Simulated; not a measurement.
System: a slab cut from Sr₂TiO₄ (slab content Sr₂Ti₂O₆), space group I4/mmm (No. 139).

The given structure:
```yaml
crystal:
  lattice:
    - [-1.95967, 1.95967, 6.32678]
    - [1.95967, -1.95967, 6.32678]
    - [1.95967, 1.95967, -6.32678]
  atoms:
    - { symbol: Sr, position: [0.35467, 0.35467, 0.00000] }
    - { symbol: Sr, position: [0.64533, 0.64533, 0.00000] }
    - { symbol: Ti, position: [0.00000, 0.00000, 0.00000] }
    - { symbol: O, position: [0.50000, 0.00000, 0.50000] }
    - { symbol: O, position: [0.00000, 0.50000, 0.50000] }
    - { symbol: O, position: [0.15818, 0.15818, 0.00000] }
    - { symbol: O, position: [0.84182, 0.84182, 0.00000] }
```

One of the inputs:
```
crystal:
  lattice:
    - [3.9193381048, 0.0, 0.0]
    - [0.0, 3.9193381048, 0.0]
    - [0.0, 0.0, 21.3267842591]
  atoms:
    - { symbol: Ti, position: [0.5, 0.5, 0.3516704586] }
    - { symbol: O, position: [0.0, 0.5, 0.3516704586] }
    - { symbol: O, position: [0.5, 0.0, 0.3516704586] }
    - { symbol: Sr, position: [0.0, 0.0, 0.437899751] }
    - { symbol: O, position: [0.5, 0.5, 0.4455212382] }
    - { symbol: O, position: [0.0, 0.0, 0.5544787618] }
    - { symbol: Sr, position: [0.5, 0.5, 0.562100249] }
    - { symbol: Ti, position: [0.0, 0.0, 0.6483295414] }
    - { symbol: O, position: [0.5, 0.0, 0.6483295414] }
    - { symbol: O, position: [0.0, 0.5, 0.6483295414] }
basis:
  ecutwfc: 420
kpoints:
  mp_grid: { grid: [7, 7, 1] }
hamiltonian:
  xc: pbe
scf:
  occupations: { method: gaussian, width: 0.05 }
output:
  forces: true
  eigenvalues: true
relax:
  adjacent_minimum: "off"
  f_tol: 0.02
  max_steps: 60
efield:
  axis: 3
  dipole_correction: true
```

Method: spacing and rumpling of the atomic planes of a slab cut from the relaxed bulk cell along the Miller plane (conventional indices), bottom to top, after all atoms relax, plane waves with PAW datasets, Γ-centred k mesh. Level: PBE, no spin polarisation.

| setting | value |
| --- | --- |
| space group in which the indices count | 139 |
| Miller index h | 0 |
| Miller index k | 0 |
| Miller index l | 1 |
| top plane | TiO2 |
| bottom plane | TiO2 |
| planes | 4 |
| surface cell | (1, 1) |
| slab thickness as cut | 6.33 Å |
| vacuum | 15 Å |
| surface area | 15.36 Å² |
| surface a | 3.919 Å |
| surface b | 3.919 Å |
| surface angle | 90 ° |
| slab atoms | 10 |
| excess atoms | O2 Ti1 |
| wave cutoff | 420 eV |
| k mesh | 7×7×1 |
| occupations | Gaussian |
| smearing width | 0.05 eV |
| boundary | dipole corrected |

What does the calculation give for the spacing change of each pair of planes? The cases: 1–2; 2–3; 3–4.

1–2 gives −0.148 Å, 3–4 −0.148 Å and 2–3 0.078 Å.

```json
{"pair of planes": "1–2", "spacing change (Å)": "-0.148", "spacing to next (Å)": "1.772", "content of the two planes": "TiO2 and SrO"}
{"pair of planes": "2–3", "spacing change (Å)": "0.078", "spacing to next (Å)": "2.564", "content of the two planes": "SrO and SrO"}
{"pair of planes": "3–4", "spacing change (Å)": "-0.148", "spacing to next (Å)": "1.772", "content of the two planes": "SrO and TiO2"}
```

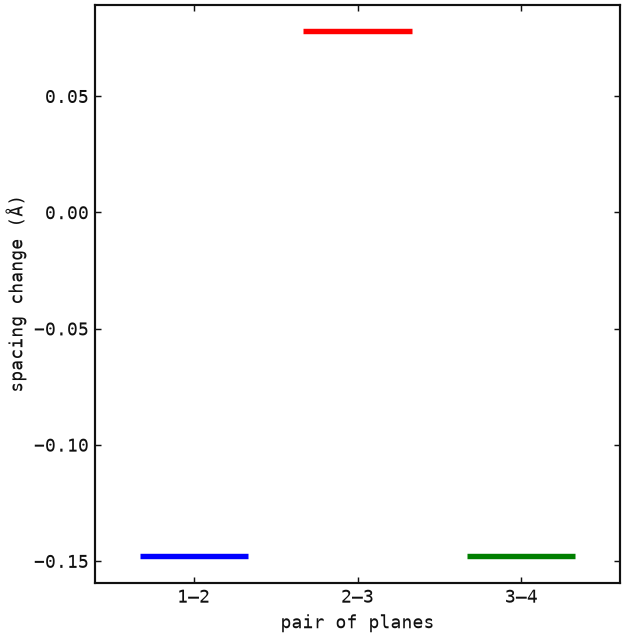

Caveats: odd k mesh can miss points on the zone edge; the slab's middle relaxes too.

Wall time of the runs: PBE single point (2 runs, 7 to 10 atoms), 39 to 71 s each; PBE cell relaxation (7 atoms), 3.5 min; PBE relaxation (10 atoms), 5 min. They ran on one thread (processor not recorded). The times give a sense of scale, and aren't a controlled comparison. The program was a development build.
